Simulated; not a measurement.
# MoTe2: a changed input and its effect

System: MoTe2 (P6₃/mmc, 6 atoms in the cell).
Method of the first run: Kohn-Sham DFT of a periodic cell, revPBE, built-in PAW, no spin polarisation.

The structure derives from an entry of the Crystallography Open Database. Text and figures count atoms from 1; the logs count them from 0 in places.

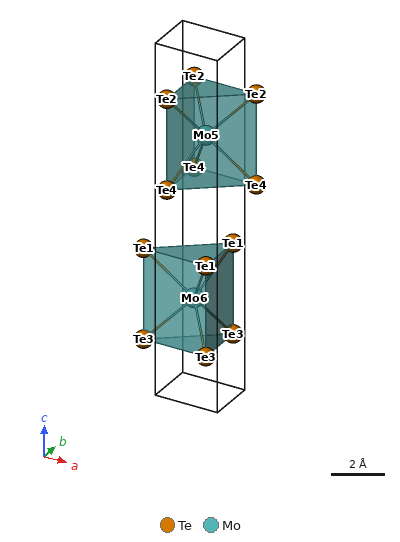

Figure 1. The structure as given in the input (polyhedral view of the cell of the calculation, seen slightly off an axis; polyhedra are completed across the faces of the cell; atoms are numbered from 1 in the order of the input).

## The input, the first run
```yaml
crystal:
  lattice:
    - [3.5182, 0.0, 0.0]
    - [-1.7591, 3.0468505756, 0.0]
    - [0.0, 0.0, 13.9736]
  atoms:
    - { symbol: Te, position: [0.6666666667, 0.3333333333, 0.379] }
    - { symbol: Te, position: [0.3333333333, 0.6666666667, 0.879] }
    - { symbol: Te, position: [0.6666666667, 0.3333333333, 0.121] }
    - { symbol: Te, position: [0.3333333333, 0.6666666667, 0.621] }
    - { symbol: Mo, position: [0.6666666667, 0.3333333333, 0.75] }
    - { symbol: Mo, position: [0.3333333333, 0.6666666667, 0.25] }
hamiltonian:
  xc: revpbe
  pseudopotentials: { kind: paw }
kpoints:
  mp_grid: { grid: [9, 9, 2] }
scf:
  occupations: { method: fermi_dirac, width: 0.05 }
output:
  forces: true
  stress: true
  eigenvalues: true
```

Launched with:
```bash
dft run input.yaml --threads 2 --pin off --max-ram 5120MiB --backend cpu --events-out ev --progress --plain --runs-dir out
```

Hardware: 2 threads of Intel Xeon @ 2.50GHz (Skylake/Cascade Lake), 189 GiB of memory available, shared host.

## Output, shortened to warnings, some set-up lines, iterations and results (the first run)
```
Basis set: ecut = 420 eV, 2909 PW (Γ), exchange–correlation on 48×48×192 points (8 copies of the dense FFT grid, shifted against one another)
Symmetry: 24 space group operations
k-points: 24 of 162
Initial density: superposition of atomic densities (neutral atoms: chi_scale 0, normalization atom), corrected by the library's trained network
[...]
SCF iter   1: F=—  HF=-37868.470917 eV  |F-HF|=—  |Δ(HF+E_count)|=         —  Δρ=4.34e-3  dr2=8.98e-3  ethr=1.77e-3  ⟨swp⟩=7.7  Hψ=5310  notcnv=0
SCF iter   2: F=—  HF=-37868.480201 eV  |F-HF|=—  |Δ(HF+E_count)|=   9.28e-3  Δρ=2.52e-3  dr2=2.98e-3  ethr=9.76e-6  ⟨swp⟩=2.0  Hψ=2055  notcnv=0  defer=19
SCF iter   3: F=—  HF=-37868.485516 eV  |F-HF|=—  |Δ(HF+E_count)|=   5.32e-3  Δρ=8.43e-4  dr2=2.34e-3  ethr=3.24e-6  ⟨swp⟩=2.0  Hψ=1872  notcnv=0  defer=4
SCF iter   4: F=—  HF=-37868.485518 eV  |F-HF|=—  |Δ(HF+E_count)|=   1.20e-6  Δρ=1.79e-4  dr2=6.91e-5  ethr=2.54e-6  ⟨swp⟩=2.0  Hψ=1462  notcnv=0  defer=4
SCF iter   5: F=—  HF=-37868.485621 eV  |F-HF|=—  |Δ(HF+E_count)|=   1.04e-4  Δρ=7.43e-5  dr2=9.19e-6  ethr=7.51e-8  ⟨swp⟩=2.0  Hψ=1653  notcnv=0  defer=4
SCF iter   6: F=—  HF=-37868.485638 eV  |F-HF|=—  |Δ(HF+E_count)|=   1.73e-5  Δρ=1.54e-5  dr2=8.92e-7  ethr=9.99e-9  ⟨swp⟩=2.0  Hψ=1731  notcnv=0  defer=4
SCF iter   7: F=-37868.485639 eV  HF=-37868.485639 eV  |F-HF|=4.96e-9  |Δ(HF+E_count)|=   4.76e-7  Δρ=3.52e-6  dr2=2.71e-8  ethr=1.09e-10  ⟨swp⟩=7.8  Hψ=5507  notcnv=0
SCF 1 converged in 7 iterations: F = -37868.485639 eV  dr2 = 2.71e-8
SCF converged after 7 iterations
Free energy (F): -37868.485639 eV
Harris-Foulkes:  -37868.485639 eV  (|F-HF|=4.96e-9)
Internal energy: -37868.485617 eV  (E = F + TS)
E sigma→0 (E₀):  -37868.485628 eV
Entropy (-TS):   -0.000022 eV (-0.004 meV/atom)
Fermi energy:    12.923619 eV
--- Per-component energies (eV) ---
  E_band       = -1138.875262
  E_kinetic    = 1608.933470
  E_local      = -7390.035358  (includes V_loc(G=0)·N_el)
  E_nonlocal   = -956.783841
  E_hartree    = 4141.474937
  E_xc         = -866.642872
  E_vxc        = -876.806270  (∫ρ·V_xc dr)
  E_paw        = -25088.567292  (= ΣΔE_a)
  E_vpaw       = -1807.126592  (= ΣTr[D̂ρ^β])
  E_aug_tail   = -0.000584  (compensation charges beyond the density's cutoff)
  E_ewald      = -9316.621616
  E_core_change = -0.242460  (= ΣΔE_core)
  E_smearing   = -0.000022  (= −TS)
  E_closure    = -0.000000  (closes the sum)
  Σ components = -37868.485639   (vs F -37868.485639, Δ=0.00e0)
--- Forces (eV/Å), atoms counted from 1 ---
  atom   1  Te     0.00000000    -0.00000000     0.23449475
  atom   2  Te     0.00000000     0.00000000     0.23449475
  atom   3  Te     0.00000000    -0.00000000    -0.23449475
  atom   4  Te     0.00000000     0.00000000    -0.23449475
  atom   5  Mo     0.00000000    -0.00000000     0.00000000
  atom   6  Mo     0.00000000     0.00000000     0.00000000
  max |Σ_I F_I| component: 5.55e-17 eV/Å
--- Stress (GPa, compression-positive) ---
        4.060934      -0.000000       0.000000
        0.000000       4.060934       0.000000
        0.000000       0.000000       4.882809
  P = ⅓ Tr σ = 4.3349 GPa (43.349 kbar)
```

The input of the second run differs as follows (lines with − go, lines with + come):
```diff
-  xc: revpbe
+  xc: pbe
-  mp_grid: { grid: [9, 9, 2] }
+  mp_grid: { grid: [3, 3, 1] }
```

What does this change do to the results?

The total energies belong to different methods, so their difference says nothing on which is more stable or more accurate. The gap on the mesh goes from 0.80 to 1.00 eV. The pressure goes from 4.33 to 2.58 GPa. The largest force goes from 0.234 to 0.114 eV/Å. The functional changes from revPBE to PBE. The SCF takes 8 iterations against 7. The irreducible k-points go from 24 to 3. On the same kind of shared host the second run took about 0.52 times as long.

## Output, shortened to warnings, some set-up lines, iterations and results (the second run)
```
Basis set: ecut = 420 eV, 2909 PW (Γ), exchange–correlation on 48×48×192 points (8 copies of the dense FFT grid, shifted against one another)
Symmetry: 24 space group operations
k-points: 3 of 9
Initial density: superposition of atomic densities (neutral atoms: chi_scale 0, normalization atom), corrected by the library's trained network
[...]
SCF iter   1: F=—  HF=-37833.549316 eV  |F-HF|=—  |Δ(HF+E_count)|=         —  Δρ=9.53e-3  dr2=2.62e-1  ethr=1.77e-3  ⟨swp⟩=7.3  Hψ=654  notcnv=0
SCF iter   2: F=—  HF=-37833.533693 eV  |F-HF|=—  |Δ(HF+E_count)|=   1.56e-2  Δρ=5.18e-3  dr2=6.80e-2  ethr=2.85e-4  ⟨swp⟩=3.0  Hψ=248  notcnv=0  defer=5
SCF iter   3: F=—  HF=-37833.527832 eV  |F-HF|=—  |Δ(HF+E_count)|=   5.86e-3  Δρ=2.57e-3  dr2=5.13e-3  ethr=7.39e-5  ⟨swp⟩=2.0  Hψ=200  notcnv=0  defer=2
SCF iter   4: F=—  HF=-37833.529701 eV  |F-HF|=—  |Δ(HF+E_count)|=   1.87e-3  Δρ=4.44e-4  dr2=2.12e-4  ethr=5.58e-6  ⟨swp⟩=2.0  Hψ=203  notcnv=0  defer=2
SCF iter   5: F=—  HF=-37833.529886 eV  |F-HF|=—  |Δ(HF+E_count)|=   1.85e-4  Δρ=8.01e-5  dr2=1.33e-5  ethr=2.31e-7  ⟨swp⟩=2.0  Hψ=215  notcnv=0  defer=2
SCF iter   6: F=—  HF=-37833.529960 eV  |F-HF|=—  |Δ(HF+E_count)|=   7.42e-5  Δρ=2.37e-5  dr2=1.11e-6  ethr=1.44e-8  ⟨swp⟩=2.0  Hψ=210  notcnv=0  defer=2
SCF iter   7: F=—  HF=-37833.529961 eV  |F-HF|=—  |Δ(HF+E_count)|=   1.21e-6  Δρ=8.23e-6  dr2=1.35e-7  ethr=1.09e-10  ⟨swp⟩=9.7  Hψ=717  notcnv=0
SCF iter   8: F=-37833.529961 eV  HF=-37833.529961 eV  |F-HF|=3.78e-10  |Δ(HF+E_count)|=   7.37e-8  Δρ=1.77e-6  dr2=9.86e-9  ethr=1.09e-10  ⟨swp⟩=4.0  Hψ=507  notcnv=0
SCF 1 converged in 8 iterations: F = -37833.529961 eV  dr2 = 9.86e-9
SCF converged after 8 iterations
Free energy (F): -37833.529961 eV
Harris-Foulkes:  -37833.529961 eV  (|F-HF|=3.78e-10)
Internal energy: -37833.529923 eV  (E = F + TS)
E sigma→0 (E₀):  -37833.529942 eV
Entropy (-TS):   -0.000038 eV (-0.006 meV/atom)
Fermi energy:    13.037970 eV
--- Per-component energies (eV) ---
  E_band       = -1141.855231
  E_kinetic    = 1610.507619
  E_local      = -7397.924747  (includes V_loc(G=0)·N_el)
  E_nonlocal   = -952.092542
  E_hartree    = 4142.951343
  E_xc         = -866.140847
  E_vxc        = -877.458334  (∫ρ·V_xc dr)
  E_paw        = -25054.208534  (= ΣΔE_a)
  E_vpaw       = -1810.794744  (= ΣTr[D̂ρ^β])
  E_aug_tail   = -0.000599  (compensation charges beyond the density's cutoff)
  E_ewald      = -9316.621616
  E_smearing   = -0.000038  (= −TS)
  E_closure    = -0.000000  (closes the sum)
  Σ components = -37833.529961   (vs F -37833.529961, Δ=0.00e0)
--- Forces (eV/Å), atoms counted from 1 ---
  atom   1  Te     0.00000000    -0.00000000    -0.11427634
  atom   2  Te     0.00000000     0.00000000    -0.11427634
  atom   3  Te     0.00000000    -0.00000000     0.11427634
  atom   4  Te     0.00000000     0.00000000     0.11427634
  atom   5  Mo     0.00000000    -0.00000000     0.00000000
  atom   6  Mo     0.00000000     0.00000000     0.00000000
  max |Σ_I F_I| component: 9.25e-18 eV/Å
--- Stress (GPa, compression-positive) ---
        2.416940      -0.000000       0.000000
        0.000000       2.416940       0.000000
        0.000000       0.000000       2.912723
  P = ⅓ Tr σ = 2.5822 GPa (25.822 kbar)
```

## The two runs side by side

| quantity | the first run | the second run |
| --- | --- | --- |
| outcome | converged | converged |
| free energy per atom (eV) | −6311.4143 | −6305.5883 |
| gap on the mesh (eV) | 0.80 | 1.00 |
| pressure (GPa) | 4.33 | 2.58 |
| largest force (eV/Å) | 0.234 | 0.114 |
| SCF iterations | 7 | 8 |
| irreducible k-points | 24 | 3 |
| plane waves at Γ | 2909 | 2909 |
| wall time (shared host) | 15 s | 7.6 s |

For the first run: Points of doubt noted for this run: forces on files of another functional. For the second run: The k-point mesh may be coarse for a cell of this size, so the results may not be converged.
